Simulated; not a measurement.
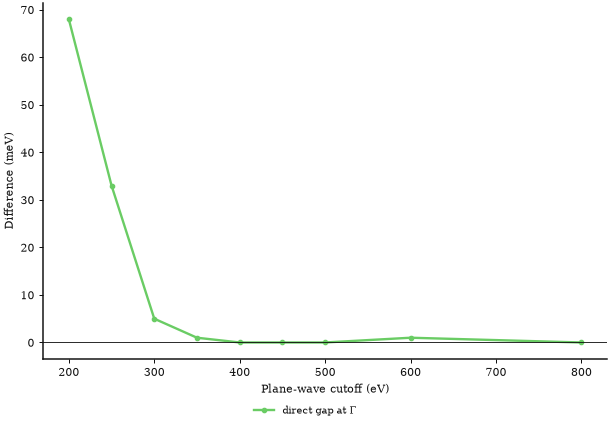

Gaps of CdS, space group P1, 4 atoms in the cell, atoms moved at random, drawn with an rms of 0.05 Å (a = 4.15 Å, b = 4.15 Å, c = 6.74 Å, α = 90.00°, β = 90.00°, γ = 120.00°) as the plane-wave cutoff is raised, all else fixed. The plot shows differences from the last run. Method: PBEsol, built-in PAW, no spin polarisation, no spin-orbit coupling, 5×5×3 k mesh, Fermi-Dirac smearing of 0.05 eV.

Q: How well are these gaps converged with the plane-wave cutoff?

A: The direct gap at Γ starts +68 meV from the last run and stays within 10 meV of it from 300 eV on.

```
plane-wave cutoff  direct gap at Γ (eV)
           200 eV                 1.113
           250 eV                 1.078
           300 eV                 1.050
           350 eV                 1.046
           400 eV                 1.045
           450 eV                 1.045
           500 eV                 1.045
           600 eV                 1.046
           800 eV                 1.045
```

The PAW data sets were made with another functional. LDA, GGA and most meta-GGA functionals understate gaps.

Run times: 9 timed runs behind this needed 4.3 to 19 s of wall time each (median 9.2 s), on 2 threads of Intel Xeon at 2.5 GHz (Skylake/Cascade Lake). Launch command: `dft run input.yaml --threads 2 --pin off --max-ram 5632MiB --backend cpu --events-out ev --progress --plain --runs-dir out`. The hosts were shared with other jobs. The program was a development build.
